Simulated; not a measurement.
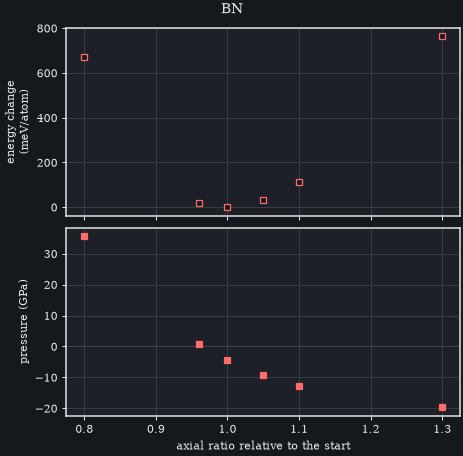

The picture above shows the energy change and pressure against relative axial ratio for BN, space group Fmm2 (No. 42).

The given structure:
```yaml
crystal:
  lattice:
    - [0.00000, 3.49532, 2.16609]
    - [1.25163, 0.00000, 2.16609]
    - [1.25163, 3.49532, 0.00000]
  atoms:
    - { symbol: B, position: [0.00005, 0.00005, 0.99995] }
    - { symbol: N, position: [0.66665, 0.66665, 0.33335] }
```

How it was computed, with an electronic-structure code: deformation of a crystal at fixed volume, lengths along the axis scaled against those across it, fractional coordinates fixed, by plane-wave density functional theory with PAW datasets, free energies less that of the undisturbed cell, pressure positive in compression; scalar-relativistic. Level: LDA, no spin polarisation.

```
       setting                              value
   wave cutoff                             420 eV
        k mesh                           12×12×12
   occupations                           Gaussian
smearing width                            0.05 eV
       k shift             (0, 0, 0) (mesh steps)
         start                           as given
          path                              axial
axis direction  (0, 0, 1) (Cartesian unit vector)
```

The points at relative axial ratio 0.85, 0.92 and 1.20 are left out of the plot. What values does the calculation give there?

```
axial ratio relative to the start  energy change (meV/atom)  pressure (GPa)
                             0.85                       339            21.6
                             0.92                        81             7.0
                             1.20                       386           -17.5
```

Keep in mind: reference crystal is not relaxed; the atomic fractions, and in a volume scan the shape, are frozen while scaling, which makes layered, chain and framework solids too stiff.

Run times: 9 of the runs behind this (LDA single point; inputs of 2 atoms) needed 4.2 to 5.5 s of wall time each (median 4.4 s), on one thread (processor not recorded). The program was a development build.
